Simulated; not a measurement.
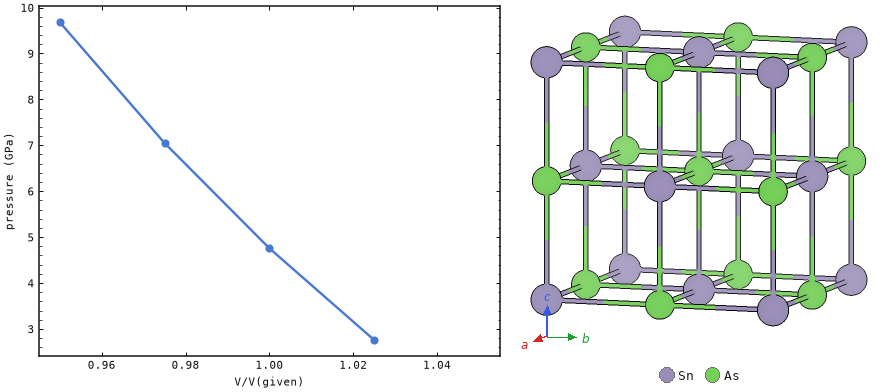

The picture above shows the pressure against V/V(given) for SnAs, space group Fm-3m (No. 225). The conventional cell is drawn beside the plot.

Cell as given: a = 4.017 Å, b = 4.017 Å, c = 4.017 Å, α = 60.00°, β = 60.00°, γ = 60.00°; 2 atoms.

How it was computed, with an electronic-structure code: periodic Kohn-Sham DFT of a crystal at fixed atoms, scaled to the stated factor times the given cell; pressure positive in compression. Level: PBE.

- method: frozen-core PAW
- relativity: scalar
- k mesh: 11×11×11
- occupations: Fermi–Dirac
- smearing width: 0.05 eV
- wave cutoff: 420 eV
- PAW set: soft_2

V(given) is 22.92 Å³/atom.

The point at V/V(given) 1.050 is left out of the plot. What does the calculation give there?

| V/V(given) | pressure (GPa) |
| --- | --- |
| 1.050 | 1.013 |

Limits of the calculation: the volumes run don't bracket the minimum of the energy, so any equilibrium value is extrapolated.

Timing: 5 timed runs behind this (inputs of 2 atoms) took 4.5 to 14 s of wall time each (median 5.5 s), on one thread (processor not recorded). Launch command: `dft run input.yaml --threads 1 --pin off --max-ram 2048MiB --backend cpu --events-out ev --progress --plain --runs-dir out`. The program was a development build.
